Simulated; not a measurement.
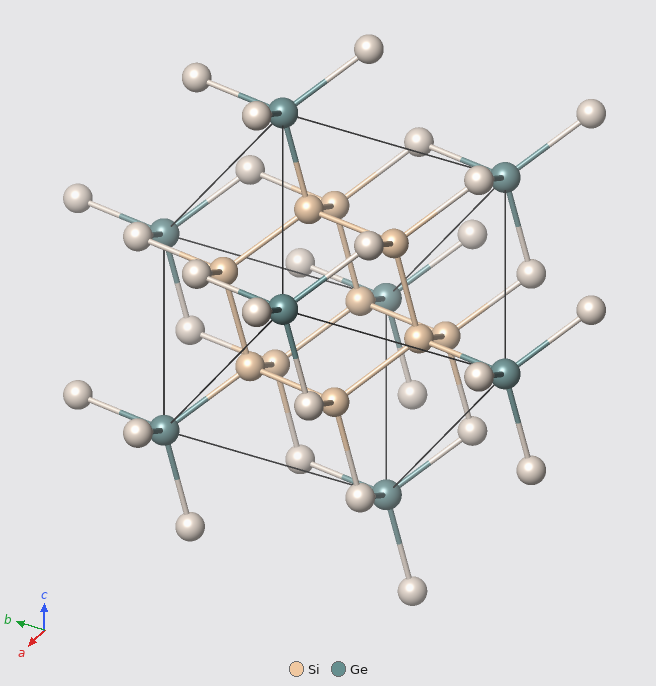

Shown here is a ball-and-stick view of the crystal, taken from a general direction. The edges of the conventional unit cell are marked. Atoms of adjacent cells appear where they bond to atoms in the box, in fainter colours.

Si₇Ge, space group P-42m (No. 111), a = 5.74 Å, b = 5.74 Å, c = 5.33 Å, α = 90.00°, β = 90.00°, γ = 90.00°.

The calculation used DFT r2SCAN, scalar-relativistic, plane waves, PAW, with 500 eV cutoff, k-grid 6×6×6, Gaussian smearing of 0.05 eV, no spin polarisation.

### Is the electronic structure metallic or gapped?

A semiconductor at this level, with a gap of 0.10 eV on the k-mesh (the true edges may lie between mesh points, so the gap can be somewhat smaller).

### How far is the cell from zero pressure?

The computed pressure is -5.9 GPa (stretched: it would shrink). The stress isn't hydrostatic: its largest component is 8.1 GPa in size.

Its origin is a structure listed in the Materials Project. The cell was then strained or its atoms displaced on purpose. A calculation with the program used it as input.

At this level of theory the run's own cell isn't at rest (stretched, at -6 GPa), so its distances can differ from those at equilibrium, the more so the softer the solid.

Run time: the r2SCAN single point behind this (8 atoms in its input) needed 18 s on 2 threads of Arm Neoverse V2, with a peak memory of 0.74 GiB. The command was `dft run input.yaml --threads 2 --pin off --max-ram 5120MiB --backend cpu --events-out ev --progress --plain --runs-dir out`. The host was shared, and the program was a development build.
